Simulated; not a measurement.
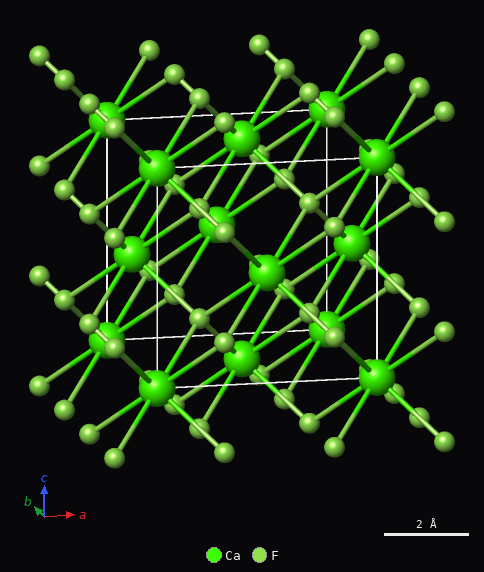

Starting structure of crystalline CaF₂ (set up in Fm-3m). The picture is a ball-and-stick view of the conventional cell (4 times the calculation's cell), seen slightly off an axis. Lengths and directions refer to the drawn axes.

Case: relaxed at 6 GPa.

Theory: DFT PBEsol, scalar-relativistic, plane waves, PAW.

Input
```yaml
crystal:
  lattice:
    - [0.0, 2.7102879286, 2.7102879286]
    - [2.7102879286, 0.0, 2.7102879286]
    - [2.7102879286, 2.7102879286, 0.0]
  atoms:
    - { symbol: Ca, position: [0.0, 0.0, 0.0] }
    - { symbol: F, position: [0.25, 0.25, 0.25] }
    - { symbol: F, position: [0.75, 0.75, 0.75] }
basis:
  ecutwfc: 420
kpoints:
  mp_grid: { grid: [8, 8, 8] }
hamiltonian:
  xc: pbesol
scf:
  occupations: { method: fixed }
output:
  forces: true
  stress: true
  eigenvalues: true
relax:
  adjacent_minimum: "off"
  f_tol: 0.001
  max_steps: 60
  cell: { stress_tol: 0.02, p_target: 6.0 }
```

Launched with:
```bash
dft run input.yaml --threads 1 --pin off --max-ram 3072MiB --backend cpu --events-out ev --progress --plain --runs-dir out
```

> Where does the relaxation end?

No atom moves by more than 0.005 Å relative to the cell. The drawn cell changes as follows: a = b = c 5.421 → 5.312 Å (−2.0 %); the volume changes by −5.9 %. Among the contacts that change: Ca1–F2 2.347 → 2.300 Å. The space group stays Fm-3m (No. 225). After 3 accepted moves (5 points after the start) the energy has risen by 13.8 meV per atom. With the target pressure of 6 GPa, the enthalpy E + pV changes by −15.4 meV per atom. All forces vanish by symmetry, so only the cell relaxes. Pressure: 0.00 GPa at the start and 5.99 GPa at the end. The SCF was repeated twice at an unchanged geometry on a basis and grid sized afresh for the cell, which shifted the energy by 2.1 meV per atom at most. Cost: 8.1 s on 1 thread of Arm Neoverse V1, on a shared host, peak memory 0.29 GiB.

History of the run:

| step | E − E(0), meV/atom | pressure, GPa | volume, Å³/atom | note |
| --- | --- | --- | --- | --- |
| 0 | 0.00 | 0.00 | 13.273 |  |
| 1 | 9.37 | 5.78 | 12.560 |  |
| 2 | 10.19 | 6.02 | 12.534 |  |
| 3 | 12.29 | 5.63 | 12.534 | same geometry, new basis |
| 4 | 13.58 | 6.00 | 12.494 |  |
| 5 | 13.77 | 5.99 | 12.494 | same geometry, new basis |

After the run, drawn alike:

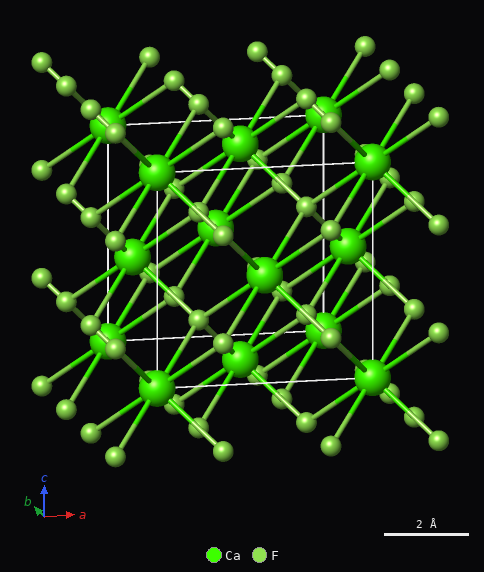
